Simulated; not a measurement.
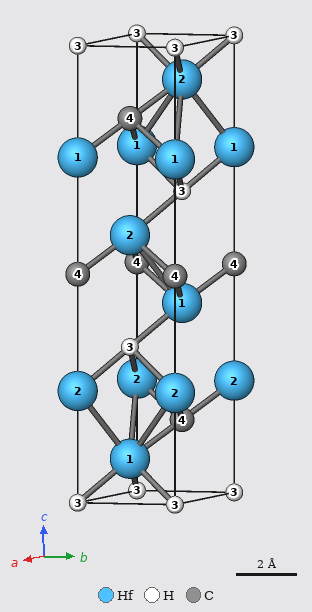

The starting point is a symmetric starting cell of Hf₂HC. A ball-and-stick model of the conventional cell (3 times the calculation's cell), seen from a free direction. Lengths and directions refer to the drawn axes.

The calculation used DFT PBEsol, scalar-relativistic, plane waves, PAW. (plane-wave cutoff 420 eV; k-point mesh 15 × 15 × 15; occupations gaussian; smearing width 0.1 eV; no spin polarisation)

The variant: The cell is strained by −9.7 % along c and −0.7 % across it (volume −10.9 %) and the Hf atoms are displaced by 0.04 Å relative to the cell: Hf2 0.04 Å along +c. No relaxation follows. The starting cell wasn't computed here and needn't be at equilibrium, so the pressure needn't be due to the change alone.

### What is the effect?

The pressure is 20.4 GPa (not all of it need come from the change, since the unchanged cell can be under pressure at this level too). The principal stresses (compression positive) are 32.1 GPa along c and 14.6 GPa across it. The largest forces, 0.076 eV/Å, act on Hf1 and Hf2; on Hf1 it points along +c. The forces point straight back along the displacements (cosine −1.00). Near-neighbour distances before and after: Hf–Hf 3.350 → 3.064 Å, Hf–Hf 3.077 → 2.946 Å, H–Hf 2.348 → 2.240 Å, C–Hf 2.253 → 2.200 Å. The space group stays R-3m (No. 166).

Drawn alike, the variant:

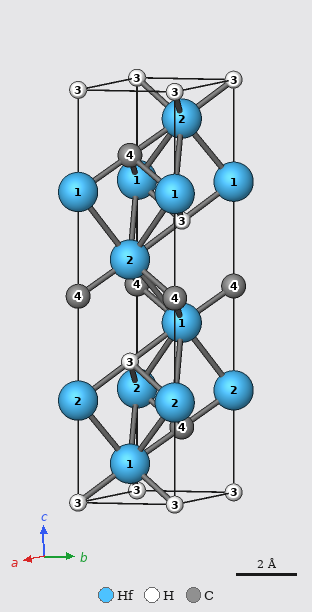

Timing: the PBEsol single point behind this (4 atoms in its input) needed 20 s (wall time) on one thread (processor not recorded). The program was a development build.
